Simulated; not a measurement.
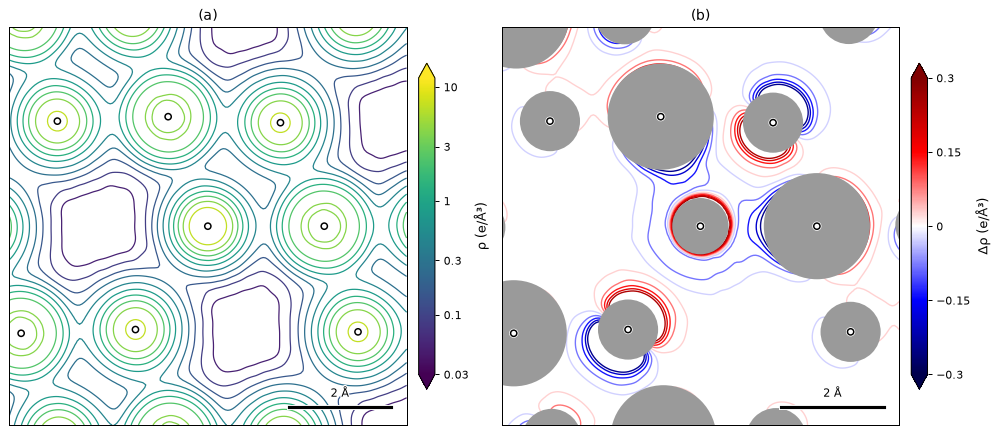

A point defect in ZrO2, in a 36-site supercell (relaxed): (a) valence pseudo-density and (b) its difference from the perfect crystal, on a plane through the defect site (centre) and two of its neighbours; periodic copies of the defect may show near the edges. Circles mark nuclei; grey discs cover the cores in (b).

Host space group Fm-3m; k mesh 2×2×2, Gaussian smearing of 0.05 eV; spin-polarised. Periodic copies of the defect are only 7.2 Å apart, so its states may overlap. The defect started at one place with small seeded moments; other sites and spin states weren't tried.

Theory: DFT PBE, scalar-relativistic, plane waves, PAW.

Which defect is it: F on an oxygen site, an oxygen vacancy or a zirconium vacancy?

F on an oxygen site: the site holds an atom whose density differs from that of its host twins. Counted by group (filled d shells left out), the cell holds 1 valence electron more than the perfect one, and a moment of 0.5 μB.

Run times: 3 timed runs behind this (inputs of 36 atoms) needed 5.3 s to 3.3 min of wall time each, on 4 threads of Intel Xeon Platinum 8488C (Sapphire Rapids). The machines were shared, and the program was a development build.
